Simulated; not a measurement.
LaHg

```xyz
2
Lattice="3.9158 0.0000 0.0000 0.0000 3.9158 0.0000 0.0000 0.0000 3.9158" Properties=species:S:1:pos:R:3 pbc="T T T"
La    1.9579    1.9579    1.9579
Hg    0.0000    0.0000    0.0000
```

Space group Pm-3m.

Level of theory: DFT PBE, spin-orbit coupling, plane waves, PAW.

> Predict the valence pseudo-density and electron localisation function between the atoms.

La–Hg (3.39 Å): ρ at the midpoint is about 0.14 e/Å³; the ELF is about 0.15 at the midpoint (no shared electron pair shows on this line).

> Does the calculation make it a metal, or give it a gap?

It has no gap at the Fermi level in this calculation.

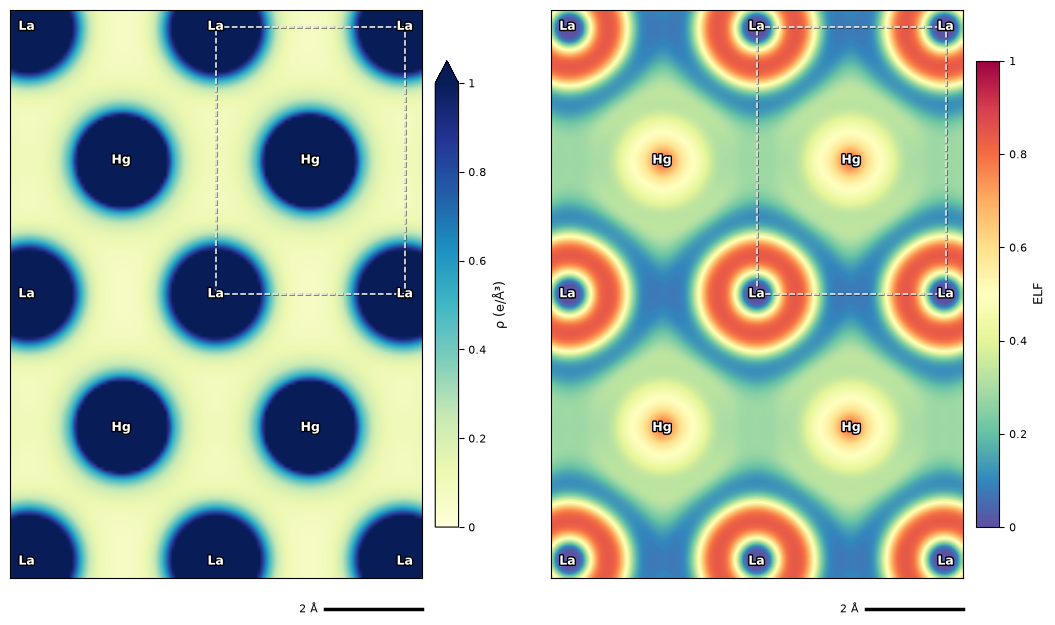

Computed valence pseudo-density and electron localisation function on the (110) plane of the conventional cell, in this order. 

In a PAW calculation such maps are meaningful between the atoms, not at the nuclei.

Cost: the PBE single point with spin-orbit coupling behind this (2 atoms in its input) took 51 s (wall time) on one thread of Intel Xeon Platinum 8488C (Sapphire Rapids). The host was shared, so the time is rough. The program was a development build.
